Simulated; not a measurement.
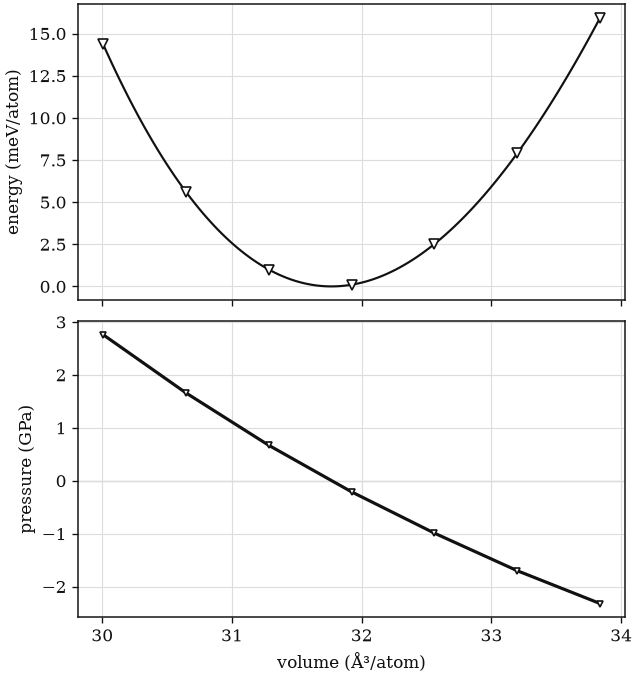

Method: plane-wave DFT, no spin polarisation; energies at scaled volumes of the given cell, shape and fractions fixed, counted from the fit's minimum, third-order Birch-Murnaghan fit. Level: PBE.

k mesh 6×6×4; occupations Fermi–Dirac; smearing width 0.05 eV; potentials built-in PAW; wave cutoff 420 eV; density cutoff 1680 eV.

Cell as given: a = 4.490 Å, b = 4.490 Å, c = 6.335 Å, α = 90.00°, β = 90.00°, γ = 90.00°; 4 atoms.

Energy and pressure against volume for SnTePbSe, space group P4/mmm (No. 123).

A third-order Birch–Murnaghan fit gives V0 = 31.77 Å³/atom, B0 = 42.5 GPa and B′ = 4.5. The energy is 14.36 meV/atom at volume 30.01 Å³/atom and 15.95 meV/atom at 33.84 Å³/atom; the lowest computed point is at volume 31.92 Å³/atom (0.10 meV/atom). The pressure falls from 2.76 GPa at volume 30.01 Å³/atom to −2.32 GPa at 33.84 Å³/atom, and changes sign near 31.77 Å³/atom.

Limits of the calculation: spin-orbit coupling left out, heavy elements; the atomic fractions, and in a volume scan the shape, are frozen while scaling, which makes layered, chain and framework solids too stiff.

Run time: the PBE equation of state behind this (4 atoms in its input) needed 21 s on 2 threads of AMD EPYC 7B13 (Zen 3). The host was shared, and the program was a development build.
